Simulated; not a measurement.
# Band-structure calculation of LiPt (part 1 of 2)

- system: LiPt (slab, 10 atoms in the cell)
- method: DFT PBE, spin-orbit coupling, plane waves, PAW

The structure derives from an entry of the Crystallography Open Database. It belongs to a series of runs on one base structure; here: bands of the relaxed slab with spin-orbit coupling. Figures and captions count atoms from 1; the log counts them from 0 in places.

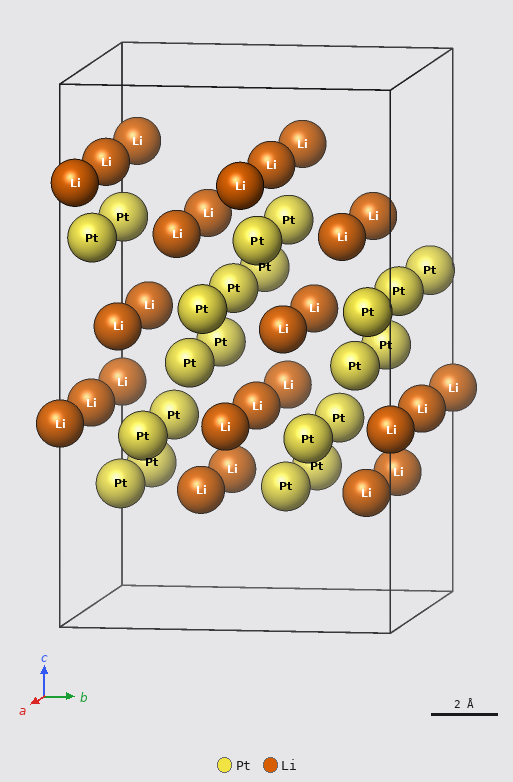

*The input geometry (spheres-only view of the 2 × 2 repeat of the cell, with the vacuum cut short, seen slightly off an axis).*

**Input**
```yaml
crystal:
  lattice:
    - [2.7600042265, 0.0, 0.0]
    - [-1.3800021133, 4.857442606, 0.0]
    - [0.0, 0.0, 25.0573091626]
  atoms:
    - { symbol: Pt, position: [0.0991483539, 0.1982949142, 0.3168380955] }
    - { symbol: Li, position: [0.36785407, 0.7356864373, 0.3178948289] }
    - { symbol: Pt, position: [0.7258864499, 0.4517299449, 0.3943619858] }
    - { symbol: Li, position: [0.0010058243, 0.0020158379, 0.4149710275] }
    - { symbol: Pt, position: [0.3301054275, 0.6602044577, 0.4761315627] }
    - { symbol: Li, position: [0.6415509714, 0.283060183, 0.5284536916] }
    - { symbol: Pt, position: [0.9244553454, 0.8489927495, 0.5597354274] }
    - { symbol: Li, position: [0.2865852321, 0.5729037738, 0.6361785554] }
    - { symbol: Pt, position: [0.5560356923, 0.1122504774, 0.6368601856] }
    - { symbol: Li, position: [1.0503545349, 1.1008250276, 0.7185746395] }
basis:
  ecutwfc: 420
kpoints:
  mp_grid: { grid: [13, 7, 1] }
  band_path:
    path: [[0.5, 0, 0], [0, 0, 0], [0, 0.5, 0], [0.5, 0.5, 0], [0, 0, 0]]
    npoints: 12
hamiltonian:
  xc: pbe
scf:
  occupations: { method: gaussian, width: 0.1 }
  n_extra_bands: 52
output:
  forces: true
  eigenvalues: true
  populations: true
  fatbands: true
  write_density: true
  write_potential: true
  elf: true
  volumetric_format: npy
magnetization:
  noncollinear: true
  spin_orbit: true
efield:
  axis: 3
  dipole_correction: true
  ramp_width: 0.04
```

Machine: 2 threads of Intel Xeon @ 2.50GHz (Skylake/Cascade Lake), 12 GiB of memory available, shared host.

Launched with:
```bash
dft run input.yaml --threads 2 --pin off --max-ram 5632MiB --backend cpu --events-out ev --progress --plain --runs-dir out
```

**The program's output**
```
scf.n_extra_bands = 52 over 105 filled bands (N_el = 105.0): the run solves 157 bands
Engine: dft, x86_64-unknown-linux-gnu
Pseudopotentials: kind: paw_fr
Pseudopotential: Pt, paw_fr, valence charge 18, recommended cutoff 420 eV (normal), Pt.paw#standard-fr
Pseudopotential: Li, paw_fr, valence charge 3, recommended cutoff 420 eV (normal), Li.paw#standard-fr
Functional definition: PBE
  parameter kappa = 0.804
  parameter beta = 0.06672455060314922
  exchange = pbe_x(kappa = kappa, mu = beta*pi^2/3)
  correlation = pbe_c(beta = beta)
non-collinear run that drives no moment, with spin-orbit: no starting moment large enough to seed its density (crystal.atoms[].spin), no starting occupations that ask for one, no magnetisation constraint and no magnetic field, so the semilocal B_xc is pinned to zero
Crystal: 10 atoms, lattice volume = 335.932 Å³
Basis set: ecut = 420 eV, 6619 PW (Γ), exchange–correlation on 40×72×360 points (8 copies of the dense FFT grid, shifted against one another)
Bands: 157, of which v1, the nominal top of the filled ones, is band 105 counted from 1 (104 counted from 0)
Symmetry: 1 space group operations + 1 with time reversal
Space group: P1 (ITA 1), of the structure as read, at distance tolerance 7.0e-5 Å
k-points: 46 of 91 (time reversal used)
Projection manifold: j_resolved (fully-relativistic pseudo-atomic orbitals)
Non-local potential: Pt, projectors of the file, l = 0: 3, l = 1: 4, l = 2: 4, l = 3: 2
Non-local potential: Li, projectors of the file, l = 0: 3, l = 1: 4, l = 2: 2
PAW form: soft (Blöchl's): semilocal exchange-correlation on the pseudo side does not see the compensation charge
PAW one-centre angular grid: Pt, 590 points (default); XC on 64 Gauss nodes
PAW one-centre angular grid: Li, 110 points (default); XC on 64 Gauss nodes
Initial density: superposition of atomic densities (neutral atoms: chi_scale 0, normalization atom)
Initial wavefunctions: pseudopotential atomic-orbital guess
Functional: x = pbe(κ = 0.804, μ = 0.2195149727645171), c = pbe(β = 0.06672455060314922)
SCF iter   1: F=—  HF=-63818.881305 eV  |F-HF|=—  |Δ(HF+E_count)|=         —  Δρ=5.56e-2  dr2=1.82e1  dr2_m=0.00e0 (ungated)  ethr=3.10e-3  |M|=0.00e0 ∫|m|=0.00e0 μB  |m|>n=0.0e0 m-floor=0.0e0 τ_xc=0.0e0  β_m=1.00  p=-0.000 e·Å  D=-1.54e-7 V/Å  ΔV_dip=0.00 eV  dr2_dipole=8.58e-1  V_vac-E_F(+/−)=6.18/6.18 eV  ⟨swp⟩=8.0  Hψ=36177  notcnv=0  defer=1402
efield: sawtooth ramp at fractional position 0.9977 (placed from the atoms, in the widest stretch of the axis that holds none; the zero of the levels goes with the place), width 0.0400; the density the first Hamiltonian is built on has a dipole p = -0.000 e·Å; the dipole correction subtracts the counter field D = -1.54e-7 V/Å, which shifts the + side's vacuum level by +0.00 eV against the − side's; the planar-averaged density in the ramp window peaks in size at 1.5e-6 e/Å³
preconditioner: auto → LDOS  [metal: Δε(μ)=0.002 eV  Ē_g=9.270 eV  σ=0.100 eV  W_gap=0.01  n_scr=46 (ndim 8)  ℏωp=15.0 eV  f_vac=0.479  D(μ)=6.03/eV (n_scr^D=36)  β→1.0]
spin=Noncollinear: LDOS preconditioning applied to the charge; magnetization (m_x, m_y, m_z) channels mix plain (no charge-response kernel on spin).
SCF iter   2: F=—  HF=-63817.106775 eV  |F-HF|=—  |Δ(HF+E_count)|=    1.77e0  Δρ=4.14e-2  dr2=1.58e1  dr2_m=0.00e0 (ungated)  ethr=3.10e-3  |M|=0.00e0 ∫|m|=0.00e0 μB  |m|>n=0.0e0 m-floor=0.0e0 τ_xc=0.0e0  β_m=0.78  p=0.309 e·Å  D=1.66e-1 V/Å  ΔV_dip=-4.17 eV  dr2_dipole=6.13e0  V_vac-E_F(+/−)=0.90/5.06 eV  ⟨swp⟩=3.2  Hψ=13827  notcnv=0  defer=2040
SCF iter   3: F=—  HF=-63815.029636 eV  |F-HF|=—  |Δ(HF+E_count)|=    2.08e0  Δρ=5.42e-3  dr2=4.00e-1  dr2_m=0.00e0 (ungated)  ethr=3.10e-3  |M|=0.00e0 ∫|m|=0.00e0 μB  |m|>n=0.0e0 m-floor=0.0e0 τ_xc=0.0e0  β_m=0.80  p=0.103 e·Å  D=5.56e-2 V/Å  ΔV_dip=-1.39 eV  dr2_dipole=1.06e-1  V_vac-E_F(+/−)=3.65/5.04 eV  ⟨swp⟩=2.4  Hψ=14281  notcnv=0  defer=1988
SCF iter   4: F=—  HF=-63815.000227 eV  |F-HF|=—  |Δ(HF+E_count)|=   2.94e-2  Δρ=3.35e-3  dr2=8.32e-2  dr2_m=0.00e0 (ungated)  ethr=3.81e-4  |M|=0.00e0 ∫|m|=0.00e0 μB  |m|>n=0.0e0 m-floor=0.0e0 τ_xc=0.0e0  β_m=0.76  p=0.130 e·Å  D=7.01e-2 V/Å  ΔV_dip=-1.76 eV  dr2_dipole=4.30e-3  V_vac-E_F(+/−)=3.07/4.83 eV  ⟨swp⟩=2.0  Hψ=7801  notcnv=0  defer=2010
SCF iter   5: F=—  HF=-63814.993873 eV  |F-HF|=—  |Δ(HF+E_count)|=   6.35e-3  Δρ=1.48e-3  dr2=2.22e-2  dr2_m=0.00e0 (ungated)  ethr=7.92e-5  |M|=0.00e0 ∫|m|=0.00e0 μB  |m|>n=0.0e0 m-floor=0.0e0 τ_xc=0.0e0  β_m=0.63  p=0.150 e·Å  D=8.08e-2 V/Å  ΔV_dip=-2.03 eV  dr2_dipole=4.77e-4  V_vac-E_F(+/−)=2.74/4.77 eV  ⟨swp⟩=2.0  Hψ=8069  notcnv=0  defer=2010
SCF iter   6: F=—  HF=-63814.990209 eV  |F-HF|=—  |Δ(HF+E_count)|=   3.66e-3  Δρ=5.16e-4  dr2=7.10e-3  dr2_m=0.00e0 (ungated)  ethr=2.12e-5  |M|=0.00e0 ∫|m|=0.00e0 μB  |m|>n=0.0e0 m-floor=0.0e0 τ_xc=0.0e0  β_m=0.68  p=0.151 e·Å  D=8.15e-2 V/Å  ΔV_dip=-2.04 eV  dr2_dipole=2.29e-3  V_vac-E_F(+/−)=2.66/4.70 eV  ⟨swp⟩=2.0  Hψ=8010  notcnv=0  defer=2010
SCF iter   7: F=—  HF=-63814.990380 eV  |F-HF|=—  |Δ(HF+E_count)|=   1.71e-4  Δρ=2.15e-4  dr2=4.96e-4  dr2_m=0.00e0 (ungated)  ethr=6.76e-6  |M|=0.00e0 ∫|m|=0.00e0 μB  |m|>n=0.0e0 m-floor=0.0e0 τ_xc=0.0e0  β_m=0.62  p=0.151 e·Å  D=8.12e-2 V/Å  ΔV_dip=-2.03 eV  dr2_dipole=1.51e-8  V_vac-E_F(+/−)=2.64/4.67 eV  ⟨swp⟩=2.0  Hψ=6862  notcnv=0  defer=2010
SCF iter   8: F=—  HF=-63814.990395 eV  |F-HF|=—  |Δ(HF+E_count)|=   1.51e-5  Δρ=7.96e-5  dr2=9.08e-5  dr2_m=0.00e0 (ungated)  ethr=4.72e-7  |M|=0.00e0 ∫|m|=0.00e0 μB  |m|>n=0.0e0 m-floor=0.0e0 τ_xc=0.0e0  β_m=0.62  p=0.151 e·Å  D=8.12e-2 V/Å  ΔV_dip=-2.03 eV  dr2_dipole=4.11e-5  V_vac-E_F(+/−)=2.63/4.67 eV  ⟨swp⟩=2.0  Hψ=7761  notcnv=0  defer=2010
SCF iter   9: F=—  HF=-63814.990344 eV  |F-HF|=—  |Δ(HF+E_count)|=   5.14e-5  Δρ=3.63e-5  dr2=1.51e-5  dr2_m=0.00e0 (ungated)  ethr=8.65e-8  |M|=0.00e0 ∫|m|=0.00e0 μB  |m|>n=0.0e0 m-floor=0.0e0 τ_xc=0.0e0  β_m=0.66  p=0.151 e·Å  D=8.15e-2 V/Å  ΔV_dip=-2.04 eV  dr2_dipole=8.69e-6  V_vac-E_F(+/−)=2.62/4.66 eV  ⟨swp⟩=2.0  Hψ=8857  notcnv=0  defer=2010
SCF iter  10: F=—  HF=-63814.990351 eV  |F-HF|=—  |Δ(HF+E_count)|=   7.27e-6  Δρ=1.46e-5  dr2=1.95e-6  dr2_m=0.00e0 (ungated)  ethr=1.44e-8  |M|=0.00e0 ∫|m|=0.00e0 μB  |m|>n=0.0e0 m-floor=0.0e0 τ_xc=0.0e0  β_m=0.68  p=0.152 e·Å  D=8.18e-2 V/Å  ΔV_dip=-2.05 eV  dr2_dipole=1.86e-8  V_vac-E_F(+/−)=2.62/4.66 eV  ⟨swp⟩=2.2  Hψ=7490  notcnv=0  defer=2010
SCF iter  11: F=—  HF=-63814.990352 eV  |F-HF|=—  |Δ(HF+E_count)|=   8.52e-7  Δρ=9.08e-6  dr2=6.09e-7  dr2_m=0.00e0 (ungated)  ethr=1.86e-9  |M|=0.00e0 ∫|m|=0.00e0 μB  |m|>n=0.0e0 m-floor=0.0e0 τ_xc=0.0e0  β_m=0.69  p=0.152 e·Å  D=8.18e-2 V/Å  ΔV_dip=-2.05 eV  dr2_dipole=3.49e-8  V_vac-E_F(+/−)=2.61/4.67 eV  ⟨swp⟩=2.0  Hψ=7766  notcnv=0  defer=2010
SCF iter  12: F=—  HF=-63814.990352 eV  |F-HF|=—  |Δ(HF+E_count)|=   3.47e-7  Δρ=3.53e-6  dr2=2.13e-7  dr2_m=0.00e0 (ungated)  ethr=5.80e-10  |M|=0.00e0 ∫|m|=0.00e0 μB  |m|>n=0.0e0 m-floor=0.0e0 τ_xc=0.0e0  β_m=0.62  p=0.152 e·Å  D=8.19e-2 V/Å  ΔV_dip=-2.05 eV  dr2_dipole=2.27e-8  V_vac-E_F(+/−)=2.61/4.67 eV  ⟨swp⟩=2.2  Hψ=7790  notcnv=0  defer=2010
SCF iter  13: F=-63814.990352 eV  HF=-63814.990352 eV  |F-HF|=3.88e-9  |Δ(HF+E_count)|=   3.05e-8  Δρ=1.28e-6  dr2=1.26e-8  dr2_m=0.00e0 (ungated)  ethr=9.52e-11  |M|=0.00e0 ∫|m|=0.00e0 μB  |m|>n=0.0e0 m-floor=0.0e0 τ_xc=0.0e0  p=0.152 e·Å  D=8.19e-2 V/Å  ΔV_dip=-2.05 eV  dr2_dipole=3.49e-11  V_vac-E_F(+/−)=2.61/4.67 eV  ⟨swp⟩=26.8  Hψ=69229  notcnv=0
SCF 1 converged in 13 iterations: F = -63814.990352 eV  dr2 = 1.26e-8
  greatest PAW one-centre occupation: 1.000 electrons in one spin orbital (limit 2), on the Pt atom at site 4 (counted from 0), in its partial waves of l = 0
```

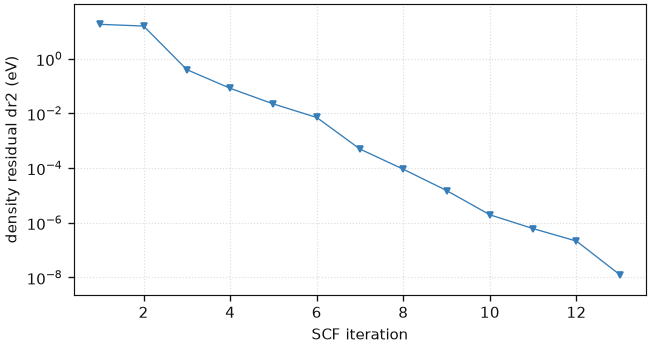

*Convergence of the self-consistent field: density residual dr2 against the SCF iteration.*

The residual falls at every step.

```
NSCF: frozen V_eff on 49 k-points
efield: sawtooth ramp at fractional position 0.9977 (kept from the solve that this one continues, or follows in the run), width 0.0400; the density the first Hamiltonian is built on has a dipole p = 0.152 e·Å; the dipole correction subtracts the counter field D = 8.19e-2 V/Å, which shifts the + side's vacuum level by -2.05 eV against the − side's; the planar-averaged density in the ramp window peaks in size at 4.6e-6 e/Å³
WARN: The output density's exchange-correlation potential varies sharply where the density is thin. Do not read a vacuum level from v_tot or v_xc, or from such a field of the output density. On a cell that repeats whose density bears no net charge and no dipole along the vacuum's axis use v_es (v_loc + v_h of the components); under efield.dipole_correction with no amplitude use v_es + v_field, which holds any external_charges[].barrier, or the levels of the report's work_function block, which leave it out; under a non-zero efield.amplitude the vacuum is tilted and has no level; on a cell that repeats and bears such a dipole with no correction it is tilted too, and efield.dipole_correction with no amplitude gives each side of its ramp a level where efield: is served; in a cell that repeats whose density bears a net charge (total_charge, or a fill off its count) it is curved and has none; of a slab under crystal.periodic whose density bears no net charge use v_es, which has a level on each side, short of where the two are joined; of another it falls or rises all the way out and has none; of a slab beside external_charges read slab_vacuum_level instead, which it has where they leave it neutral. The grid or the basis barely resolves most such structure, and the values can differ between equally converged runs; as a rule a tighter scf.convergence.dr2_threshold does not remove it. Where the density itself ripples (under the LDA too) a higher basis.ecutwfc lessens it. The files hold the spikes' plane waves up to the density's cutoff. Files: v_tot_of_output_density and the like, and their columns of v_z.tsv (output.write_potential); v_xc_of_output_density and the like, and their columns of v_comp_z.tsv (output.write_potential_components). Measured: with its Gaussian average of σ = 0.25 Å subtracted twice, the exchange-correlation potential is over 0.1 eV at 651 of the grid points where the equally averaged density (valence and model cores) is under 1e-3 e/Å³, and 0.609 eV at the most among them, at an averaged density of 1.1e-7 e/Å³. The input density's (outcome.potential() and, of a run that writes arrays, v_tot and v_xc) is over 0.1 eV, so measured, at 1 points of its own thin density, 0.108 eV at the most. See output.write_potential in the manual, Limitations
SCF converged after 13 iterations
Magnetization: |M| = 0.0000 μB,  M = (+0.0000, +0.0000, +0.0000) μB
Absolute magnetization: 0.0000 μB (∫|m|)
  site 0: m = (+0.0000, +0.0000, +0.0000) μB, |m| = 0.0000 μB  (R = 1.08 Å)
  site 1: m = (+0.0000, +0.0000, +0.0000) μB, |m| = 0.0000 μB  (R = 1.08 Å)
  site 2: m = (+0.0000, +0.0000, +0.0000) μB, |m| = 0.0000 μB  (R = 1.09 Å)
  site 3: m = (+0.0000, +0.0000, +0.0000) μB, |m| = 0.0000 μB  (R = 1.09 Å)
  site 4: m = (+0.0000, +0.0000, +0.0000) μB, |m| = 0.0000 μB  (R = 1.09 Å)
  site 5: m = (+0.0000, +0.0000, +0.0000) μB, |m| = 0.0000 μB  (R = 1.09 Å)
  site 6: m = (+0.0000, +0.0000, +0.0000) μB, |m| = 0.0000 μB  (R = 1.09 Å)
  site 7: m = (+0.0000, +0.0000, +0.0000) μB, |m| = 0.0000 μB  (R = 1.08 Å)
  site 8: m = (+0.0000, +0.0000, +0.0000) μB, |m| = 0.0000 μB  (R = 1.02 Å)
  site 9: m = (+0.0000, +0.0000, +0.0000) μB, |m| = 0.0000 μB  (R = 1.02 Å)
Free energy (F): -63814.990352 eV
Harris-Foulkes:  -63814.990352 eV  (|F-HF|=3.88e-9)
Internal energy: -63814.964276 eV  (E = F + TS)
E sigma→0 (E₀):  -63814.977314 eV
Entropy (-TS):   -0.026077 eV (-2.608 meV/atom)
Fermi energy:    3.555603 eV
Dipole field:    D = 0.081915 V/Å  (p = 0.152073 e·Å, saw-weighted, corrected)
Work function:   Φ+ = 2.6130 eV   Φ− = 4.6657 eV
Levels:          The Fermi level and band energies are counted from a zero that moves with the ramp; work functions are not
--- Per-component energies (eV) ---
  E_band       = -2816.143311
  E_kinetic    = 3299.943376
  E_local      = -118092.180836  (includes V_loc(G=0)·N_el)
  E_nonlocal   = 773.034204
  E_hartree    = 57132.451627
  E_xc         = -1363.053007
  E_vxc        = -1583.656045  (∫ρ·V_xc dr)
  E_paw        = -47508.059931  (= ΣΔE_a)
  E_vpaw       = -1485.600671  (= ΣTr[D̂ρ^β])
  E_aug_tail   = 0.000888  (compensation charges beyond the density's cutoff)
  E_efield     = 0.006229  (sawtooth field / dipole correction)
  E_vefield    = 7.402235  (∫n·V_field dr)
  E_ewald      = 41942.893177
  E_smearing   = -0.026077  (= −TS)
  E_closure    = -0.000000  (closes the sum)
  Σ components = -63814.990352   (vs F -63814.990352, Δ=0.00e0)
--- Forces (eV/Å), atoms counted from 1 ---
  atom   1  Pt    -0.00043447     0.04092886     0.03501798
  atom   2  Li     0.00025004    -0.00590610    -0.00694098
  atom   3  Pt    -0.00032620     0.00730584     0.00683259
  atom   4  Li     0.00006558     0.00981126     0.00431322
  atom   5  Pt     0.00018608    -0.01267916    -0.01183238
  atom   6  Li    -0.00015884     0.00274278    -0.00981148
  atom   7  Pt     0.00041505     0.03120063     0.04861930
  atom   8  Li    -0.00019220     0.00314037     0.01502938
  atom   9  Pt     0.00038634    -0.07441693    -0.10027323
  atom  10  Li    -0.00019117    -0.00216205     0.01908222
  max |Σ_I F_I| component: 3.66e-5 eV/Å
--- Band table (eV; the first three rows and the last of 46) ---
```

Timing: the PBE single point with spin-orbit coupling behind this (10 atoms in its input) needed 19 min (wall time) on 2 threads of Intel Xeon Platinum 8175M (Skylake/Cascade Lake). The machine was shared, so the time is rough. The program was a development build.
